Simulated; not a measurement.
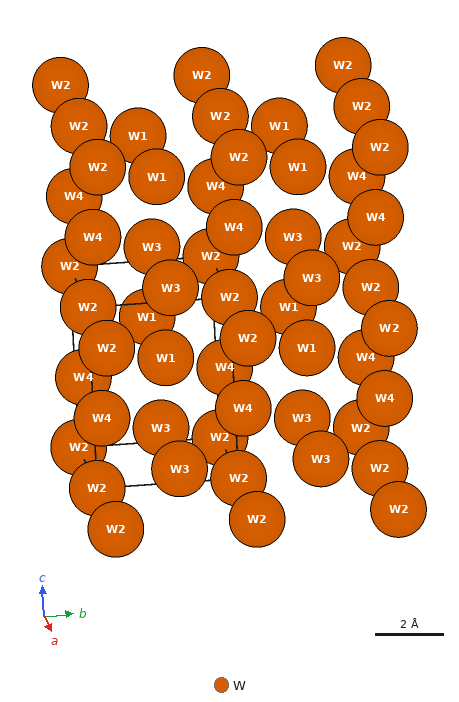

**Figure 1.** The input geometry of run 1 (spheres-only view of the reduced cell, repeated 2 × 2 × 2, seen at an oblique angle; atoms are numbered from 1 in the order of the input).

# W: one change and its effect

System: W (4 atoms in the cell).
Method of run 1: DFT, PBE, plane waves, PAW, Ueff = 6 eV on W d, no spin polarisation.

The structure derives from a Materials Project entry. Text and figures count atoms from 1; the logs count them from 0 in places.

**Input, run 1**
```yaml
crystal:
  lattice:
    - [6.699469147, -2.967e-07, -0.00129726]
    - [-3.3497348304, 5.8019101235, -0.0020049865]
    - [-1.675183459, 1.44973092, 1.6223081955]
  atoms:
    - { symbol: W, position: [0.25, 0.5, 0.0] }
    - { symbol: W, position: [0.0, 0.0, 0.0] }
    - { symbol: W, position: [0.75, 0.5, 0.0] }
    - { symbol: W, position: [0.5, 0.0, 0.0] }
basis:
  ecutwfc: 420
kpoints:
  mp_grid: { grid: [6, 6, 21] }
hamiltonian:
  xc: pbe
  hubbard: { sites: [{ species: W, l: d, u_eff: 6.0 }], double_counting: fll }
scf:
  occupations: { method: gaussian, width: 0.1 }
output:
  forces: true
  eigenvalues: true
  stress: true
```

Command:
```bash
dft run input.yaml --threads 8 --pin off --max-ram 20480MiB --backend cpu --events-out ev --progress --plain --runs-dir out
```

Hardware: 8 threads of AMD EPYC (Zen 3), 32 GiB of memory available, shared host.

**Output, shortened to warnings, some set-up lines, iterations and results (run 1)**
```
Basis set: ecut = 420 eV, 1229 PW (Γ), exchange–correlation on 90×90×40 points (8 copies of the dense FFT grid, shifted against one another)
Symmetry: 8 space group operations
k-points: 380 of 756
Initial density: superposition of atomic densities (chi_scale 0.1, normalization cell)
[...]
SCF iter   1: F=—  HF=-41508.139637 eV  |F-HF|=—  |Δ(HF+E_count)|=         —  Δρ=6.69e-2  dr2=2.33e0  ethr=3.10e-3  ⟨swp⟩=4.9  Hψ=50009  notcnv=0
SCF iter   2: F=—  HF=-41508.826133 eV  |F-HF|=—  |Δ(HF+E_count)|=   6.86e-1  Δρ=4.00e-2  dr2=6.91e-1  ethr=3.10e-3  ⟨swp⟩=2.9  Hψ=24790  notcnv=0  defer=422
SCF iter   3: F=—  HF=-41509.493963 eV  |F-HF|=—  |Δ(HF+E_count)|=   6.68e-1  Δρ=9.82e-3  dr2=2.66e-2  ethr=1.23e-3  ⟨swp⟩=3.8  Hψ=26411  notcnv=0  defer=412
SCF iter   4: F=—  HF=-41509.542141 eV  |F-HF|=—  |Δ(HF+E_count)|=   4.82e-2  Δρ=2.65e-3  dr2=2.17e-3  ethr=4.75e-5  ⟨swp⟩=2.3  Hψ=20791  notcnv=0  defer=335
SCF iter   5: F=—  HF=-41509.545721 eV  |F-HF|=—  |Δ(HF+E_count)|=   3.58e-3  Δρ=7.88e-4  dr2=1.47e-4  ethr=3.87e-6  ⟨swp⟩=2.0  Hψ=16850  notcnv=0  defer=331
SCF iter   6: F=—  HF=-41509.546087 eV  |F-HF|=—  |Δ(HF+E_count)|=   3.65e-4  Δρ=2.68e-4  dr2=2.22e-5  ethr=2.63e-7  ⟨swp⟩=2.1  Hψ=16875  notcnv=0  defer=331
SCF iter   7: F=—  HF=-41509.546121 eV  |F-HF|=—  |Δ(HF+E_count)|=   3.42e-5  Δρ=6.39e-5  dr2=1.68e-6  ethr=3.97e-8  ⟨swp⟩=2.1  Hψ=23226  notcnv=0  defer=331
SCF iter   8: F=—  HF=-41509.546122 eV  |F-HF|=—  |Δ(HF+E_count)|=   1.36e-6  Δρ=1.78e-5  dr2=6.33e-8  ethr=1.79e-10  ⟨swp⟩=8.1  Hψ=62296  notcnv=0
SCF iter   9: F=-41509.546123 eV  HF=-41509.546123 eV  |F-HF|=2.84e-8  |Δ(HF+E_count)|=   3.47e-7  Δρ=8.40e-6  dr2=1.67e-8  ethr=1.13e-10  ⟨swp⟩=4.7  Hψ=41023  notcnv=0
SCF 1 converged in 9 iterations: F = -41509.546123 eV  dr2 = 1.67e-8
SCF converged after 9 iterations
Free energy (F): -41509.546123 eV
Harris-Foulkes:  -41509.546123 eV  (|F-HF|=2.84e-8)
Internal energy: -41509.536907 eV  (E = F + TS)
E sigma→0 (E₀):  -41509.541515 eV
Entropy (-TS):   -0.009215 eV (-2.304 meV/atom)
Fermi energy:    22.615515 eV
--- Per-component energies (eV) ---
  E_band       = -317.248902
  E_kinetic    = 1806.536601
  E_local      = -2391.140049  (includes V_loc(G=0)·N_el)
  E_nonlocal   = 2.220652
  E_hartree    = 863.475807
  E_xc         = -1069.657586
  E_vxc        = -957.592781  (∫ρ·V_xc dr)
  E_hubbard    = 28.121484  (on-site DFT+U / exact-exchange correction)
  E_vhub       = -3.814754  (the Hubbard potential's part of the band-sum identity)
  E_paw        = -34250.480328  (= ΣΔE_a)
  E_vpaw       = -500.408366  (= ΣTr[D̂ρ^β])
  E_aug_tail   = -0.000241  (compensation charges beyond the density's cutoff)
  E_ewald      = -6498.613248
  E_smearing   = -0.009215  (= −TS)
  E_closure    = 0.000000  (closes the sum)
  Σ components = -41509.546123   (vs F -41509.546123, Δ=0.00e0)
--- Forces (eV/Å), atoms counted from 1 ---
  atom   1  W      0.00000000    -0.00000000     0.00000000
  atom   2  W      0.00000000     0.00000000     0.00000000
  atom   3  W     -0.00000000    -0.00000000     0.00000000
  atom   4  W      0.00000000     0.00000000     0.00000000
  max |Σ_I F_I| component: 1.56e-27 eV/Å
--- Stress (GPa, compression-positive) ---
       -1.371726       0.064592       0.127232
        0.064594      46.133216      -0.019089
        0.127232      -0.019091       5.990583
  P = ⅓ Tr σ = 16.9174 GPa (169.174 kbar)
Occupation matrices written to [file]
```

For run 2 the input was changed thus:
```diff
-  hubbard: { sites: [{ species: W, l: d, u_eff: 6.0 }], double_counting: fll }
```

How does run 2 compare with run 1?

The total energies belong to different models, so their difference says nothing on which is more stable or more accurate. The pressure goes from 16.92 to 10.21 GPa. The SCF takes 6 iterations against 9. On the same kind of shared host run 2 took about 0.47 times as long. The two runs start from different initial densities, which also moves the count.

**Output, shortened to warnings, some set-up lines, iterations and results (run 2)**
```
Basis set: ecut = 420 eV, 1229 PW (Γ), exchange–correlation on 90×90×40 points (8 copies of the dense FFT grid, shifted against one another)
Symmetry: 8 space group operations
k-points: 380 of 756
Initial density: superposition of atomic densities (neutral atoms: chi_scale 0, normalization atom), corrected by the library's trained network
[...]
SCF iter   1: F=—  HF=-41538.520779 eV  |F-HF|=—  |Δ(HF+E_count)|=         —  Δρ=4.39e-3  dr2=3.96e-3  ethr=1.77e-3  ⟨swp⟩=4.8  Hψ=50866  notcnv=0
SCF iter   2: F=—  HF=-41538.520672 eV  |F-HF|=—  |Δ(HF+E_count)|=   1.07e-4  Δρ=2.55e-3  dr2=1.37e-3  ethr=7.07e-6  ⟨swp⟩=1.8  Hψ=17636  notcnv=0  defer=1
SCF iter   3: F=—  HF=-41538.520803 eV  |F-HF|=—  |Δ(HF+E_count)|=   1.31e-4  Δρ=1.55e-4  dr2=6.07e-6  ethr=2.45e-6  ⟨swp⟩=2.5  Hψ=18863  notcnv=0  defer=1
SCF iter   4: F=—  HF=-41538.520785 eV  |F-HF|=—  |Δ(HF+E_count)|=   1.72e-5  Δρ=2.73e-5  dr2=2.53e-7  ethr=1.08e-8  ⟨swp⟩=2.3  Hψ=22432  notcnv=0  defer=1
SCF iter   5: F=-41538.520785 eV  HF=-41538.520785 eV  |F-HF|=1.19e-9  |Δ(HF+E_count)|=   3.00e-8  Δρ=6.60e-6  dr2=1.45e-8  ethr=4.52e-10  ⟨swp⟩=1.8  Hψ=15084  notcnv=0  …
SCF iter   6: F=-41538.520785 eV  HF=-41538.520785 eV  |F-HF|=3.64e-11  |Δ(HF+E_count)|=  2.11e-10  Δρ=9.64e-7  dr2=3.30e-10  ethr=2.59e-11  ⟨swp⟩=4.5  Hψ=43188  notcnv=0
SCF 1 converged in 6 iterations: F = -41538.520785 eV  dr2 = 3.30e-10
SCF converged after 6 iterations
Free energy (F): -41538.520785 eV
Harris-Foulkes:  -41538.520785 eV  (|F-HF|=3.64e-11)
Internal energy: -41538.508973 eV  (E = F + TS)
E sigma→0 (E₀):  -41538.514879 eV
Entropy (-TS):   -0.011812 eV (-2.953 meV/atom)
Fermi energy:    22.739126 eV
--- Per-component energies (eV) ---
  E_band       = -316.904259
  E_kinetic    = 1803.771948
  E_local      = -2387.373829  (includes V_loc(G=0)·N_el)
  E_nonlocal   = 2.172211
  E_hartree    = 860.705434
  E_xc         = -1069.024971
  E_vxc        = -956.843278  (∫ρ·V_xc dr)
  E_paw        = -34250.146277  (= ΣΔE_a)
  E_vpaw       = -500.041850  (= ΣTr[D̂ρ^β])
  E_aug_tail   = -0.000241  (compensation charges beyond the density's cutoff)
  E_ewald      = -6498.613248
  E_smearing   = -0.011812  (= −TS)
  E_closure    = 0.000000  (closes the sum)
  Σ components = -41538.520785   (vs F -41538.520785, Δ=0.00e0)
--- Forces (eV/Å), atoms counted from 1 ---
  atom   1  W      0.00000000     0.00000000     0.00000000
  atom   2  W      0.00000000     0.00000000     0.00000000
  atom   3  W      0.00000000     0.00000000    -0.00000000
  atom   4  W      0.00000000     0.00000000     0.00000000
  max |Σ_I F_I| component: 2.97e-26 eV/Å
--- Stress (GPa, compression-positive) ---
       -6.550356      -0.043417      -0.026315
       -0.043417      37.155721      -0.065772
       -0.026315      -0.065772       0.013294
  P = ⅓ Tr σ = 10.2062 GPa (102.062 kbar)
```

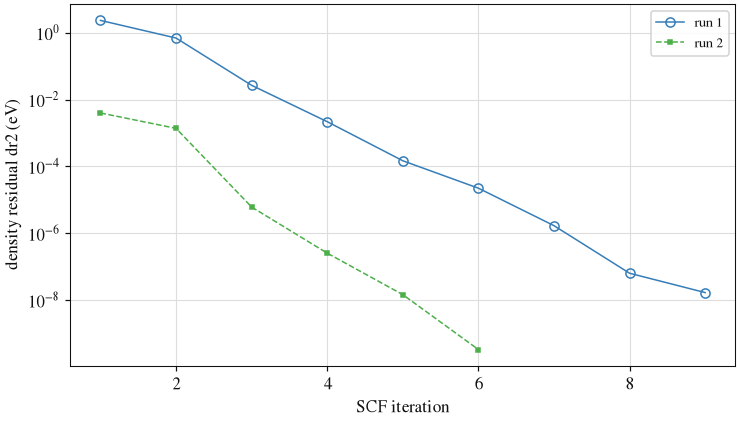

**Figure 2.** Convergence of the two runs: density residual dr2 against the SCF iteration. Run 1 takes 9 iterations in all, and run 2 takes 6.

**The two runs side by side**

```tsv
quantity	run 1	run 2
outcome	converged	converged
free energy per atom (eV)	−10377.3865	−10384.6302
energy per atom, smearing taken to zero (eV)	−10377.3854	−10384.6287
gap on the mesh (eV)	0.00	0.00
pressure (GPa)	16.92	10.21
largest force (eV/Å)	0.000	0.000
SCF iterations	9	6
irreducible k-points	380	380
plane waves at Γ	1229	1229
wall time (shared host)	7.7 s	3.6 s
```

For both runs: Spin–orbit coupling is left out, which matters for W.
